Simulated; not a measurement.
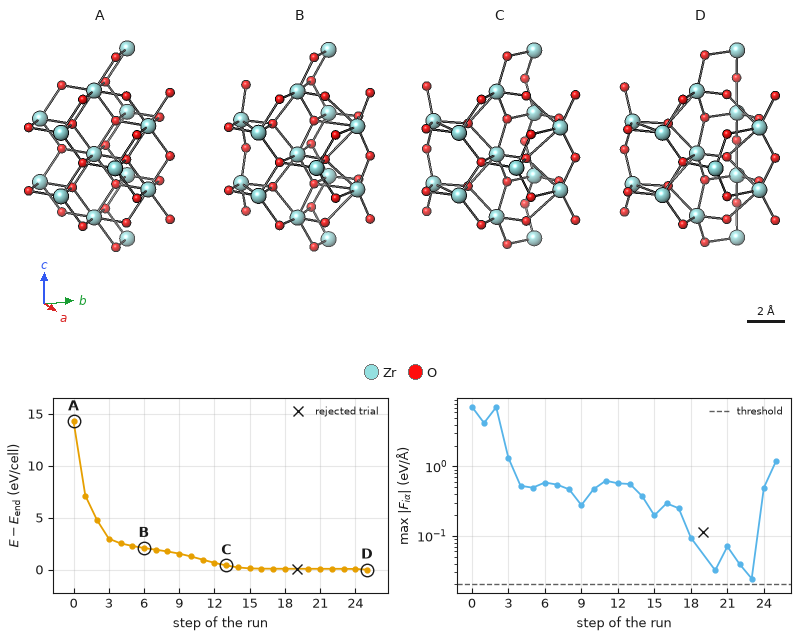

Frames of a relaxation of a wire of composition ZrO$_{2}$, marked on the history of the run. A ball-and-stick model of the atoms within 5.8 Å of the atom that moves most (axes of the 2 repeat of the cell, with the vacuum cut short (origin shifted)), seen slightly off an axis.

Case: wire along [1 1 0], 30 atoms a period.

Method: DFT PBEsol, scalar-relativistic, plane waves, PAW.

Input
```yaml
crystal:
  lattice:
    - [18.0, 0.0, 0.0]
    - [0.0, 18.2, 0.0]
    - [0.0, 0.0, 3.5809658789]
  atoms:
    - { symbol: Zr, position: [0.5497356372, 0.5347819403, 0.0] }
    - { symbol: Zr, position: [0.5497356372, 0.2565264177, 0.0] }
    - { symbol: O, position: [0.251321814, 0.604345821, 1.0] }
    - { symbol: O, position: [0.6492069116, 0.604345821, 0.0] }
    - { symbol: O, position: [0.6492069116, 0.3260902983, 0.0] }
    - { symbol: O, position: [0.5497356372, 0.604345821, 0.5] }
    - { symbol: O, position: [0.5497356372, 0.3260902983, 0.5] }
    - { symbol: Zr, position: [0.4502643628, 0.6739097017, 0.5] }
    - { symbol: Zr, position: [0.4502643628, 0.395654179, 0.5] }
    - { symbol: O, position: [0.5497356372, 0.7434735823, 0.5] }
    - { symbol: O, position: [0.5497356372, 0.4652180597, 0.5] }
    - { symbol: O, position: [0.251321814, 0.4652180597, 1.0] }
    - { symbol: O, position: [0.6492069116, 0.7434735823, 0.0] }
    - { symbol: O, position: [0.6492069116, 0.4652180597, 0.0] }
    - { symbol: Zr, position: [0.251321814, 0.6739097017, 0.5] }
    - { symbol: Zr, position: [0.251321814, 0.395654179, 0.5] }
    - { symbol: Zr, position: [0.6492069116, 0.6739097017, 0.5] }
    - { symbol: Zr, position: [0.6492069116, 0.395654179, 0.5] }
    - { symbol: O, position: [0.3507930884, 0.7434735823, 0.5] }
    - { symbol: O, position: [0.3507930884, 0.4652180597, 0.5] }
    - { symbol: O, position: [0.748678186, 0.4652180597, 0.5] }
    - { symbol: O, position: [0.4502643628, 0.7434735823, 1.0] }
    - { symbol: O, position: [0.4502643628, 0.4652180597, 1.0] }
    - { symbol: Zr, position: [0.3507930884, 0.5347819403, 1.0] }
    - { symbol: Zr, position: [0.748678186, 0.5347819403, 0.0] }
    - { symbol: O, position: [0.4502643628, 0.604345821, 1.0] }
    - { symbol: O, position: [0.4502643628, 0.3260902983, 1.0] }
    - { symbol: O, position: [0.3507930884, 0.604345821, 0.5] }
    - { symbol: O, position: [0.3507930884, 0.3260902983, 0.5] }
    - { symbol: O, position: [0.748678186, 0.604345821, 0.5] }
basis:
  ecutwfc: 420
kpoints:
  mp_grid: { grid: [1, 1, 9] }
hamiltonian:
  xc: pbesol
scf:
  occupations: { method: gaussian, width: 0.05 }
output:
  forces: true
  stress: true
  eigenvalues: true
  populations: true
  write_density: true
  write_potential: true
  elf: true
  volumetric_format: npy
relax:
  adjacent_minimum: "off"
  f_tol: 0.02
  max_steps: 45
  cell: { fix: [a, b, alpha, beta, gamma], stress_tol: 0.03 }
```

Run as
```bash
dft run input.yaml --threads 4 --pin off --max-ram 11264MiB --backend cpu --events-out ev --progress --plain --runs-dir out
```

Describe the path.

The run was cut off at its time limit before it had confirmed the relaxation, so the last structure need not be the relaxed one. The energy falls by 14.272 eV per cell of the calculation in 24 accepted moves (25 points after the start). The largest force component goes from 7.3 to 1.2 eV/Å. The line search rejected the trial step at point 19 of the run, counted from 0. The largest move relative to the centre of the atoms is that of O3, 2.15 Å. By element the largest moves are O 2.15 Å, Zr 0.73 Å. Along the periodic axis the drawn cell goes c 7.162 → 7.050 Å (−1.6 %). Among the contacts that change: O12–Zr24 2.193 → 4.087 Å, Zr8–O28 2.193 → 3.839 Å, O3–Zr24 2.193 → 3.826 Å, Zr1–O26 2.193 → 2.833 Å. Bonds break, among them: O12–Zr24 (2.19 → 4.09 Å), O3–Zr24 (2.19 → 3.83 Å), Zr8–O28 (2.19 → 3.84 Å). Bond angles that change, for instance: O12–Zr16–O20 70.5° → 108.1°, O20–Zr24–O28 180.0° → 144.3°, O3–Zr15–O28 70.5° → 103.3°. From step 0 to 6: O12 moves most (0.89 Å), energy −12.191 eV per cell of the calculation. From step 6 to 13: O12 moves most (1.07 Å), energy −1.674 eV per cell of the calculation. From step 13 to 25: O3 moves most (0.69 Å), energy −0.407 eV per cell of the calculation.

```json
{"step": "0", "E − E(0), meV/atom": "0.00", "largest force component, eV/Å": "7.2741", "note": ""}
{"step": "1", "E − E(0), meV/atom": "-238.08", "largest force component, eV/Å": "4.2321", "note": ""}
{"step": "2", "E − E(0), meV/atom": "-316.96", "largest force component, eV/Å": "7.1442", "note": ""}
{"step": "3", "E − E(0), meV/atom": "-376.38", "largest force component, eV/Å": "1.3339", "note": ""}
{"step": "4", "E − E(0), meV/atom": "-391.44", "largest force component, eV/Å": "0.5273", "note": ""}
{"step": "5", "E − E(0), meV/atom": "-399.65", "largest force component, eV/Å": "0.4946", "note": ""}
{"step": "6", "E − E(0), meV/atom": "-406.36", "largest force component, eV/Å": "0.5878", "note": ""}
{"step": "7", "E − E(0), meV/atom": "-411.75", "largest force component, eV/Å": "0.5484", "note": ""}
{"step": "8", "E − E(0), meV/atom": "-417.43", "largest force component, eV/Å": "0.4679", "note": ""}
{"step": "9", "E − E(0), meV/atom": "-424.34", "largest force component, eV/Å": "0.2774", "note": ""}
{"step": "10", "E − E(0), meV/atom": "-433.48", "largest force component, eV/Å": "0.4700", "note": ""}
{"step": "11", "E − E(0), meV/atom": "-443.71", "largest force component, eV/Å": "0.6236", "note": ""}
{"step": "12", "E − E(0), meV/atom": "-453.96", "largest force component, eV/Å": "0.5722", "note": ""}
{"step": "13", "E − E(0), meV/atom": "-462.17", "largest force component, eV/Å": "0.5587", "note": ""}
{"step": "14", "E − E(0), meV/atom": "-468.64", "largest force component, eV/Å": "0.3729", "note": ""}
{"step": "15", "E − E(0), meV/atom": "-471.82", "largest force component, eV/Å": "0.1971", "note": ""}
{"step": "16", "E − E(0), meV/atom": "-472.58", "largest force component, eV/Å": "0.2945", "note": ""}
{"step": "17", "E − E(0), meV/atom": "-472.82", "largest force component, eV/Å": "0.2502", "note": ""}
{"step": "18", "E − E(0), meV/atom": "-472.97", "largest force component, eV/Å": "0.0942", "note": ""}
{"step": "19", "E − E(0), meV/atom": "-472.96", "largest force component, eV/Å": "0.1123", "note": "rejected"}
{"step": "20", "E − E(0), meV/atom": "-473.05", "largest force component, eV/Å": "0.0320", "note": ""}
{"step": "21", "E − E(0), meV/atom": "-473.08", "largest force component, eV/Å": "0.0704", "note": ""}
{"step": "22", "E − E(0), meV/atom": "-473.10", "largest force component, eV/Å": "0.0394", "note": ""}
{"step": "23", "E − E(0), meV/atom": "-473.10", "largest force component, eV/Å": "0.0243", "note": ""}
{"step": "24", "E − E(0), meV/atom": "-473.60", "largest force component, eV/Å": "0.4952", "note": ""}
{"step": "25", "E − E(0), meV/atom": "-475.73", "largest force component, eV/Å": "1.1954", "note": ""}
```

Run time: a run of the PBEsol cell relaxation behind this (30 atoms in its input) was stopped at its time limit after 34 min of wall time on 4 threads of Arm Neoverse V2, with a peak memory of 3.6 GiB. The host was shared, so the time is rough. The program was a development build.
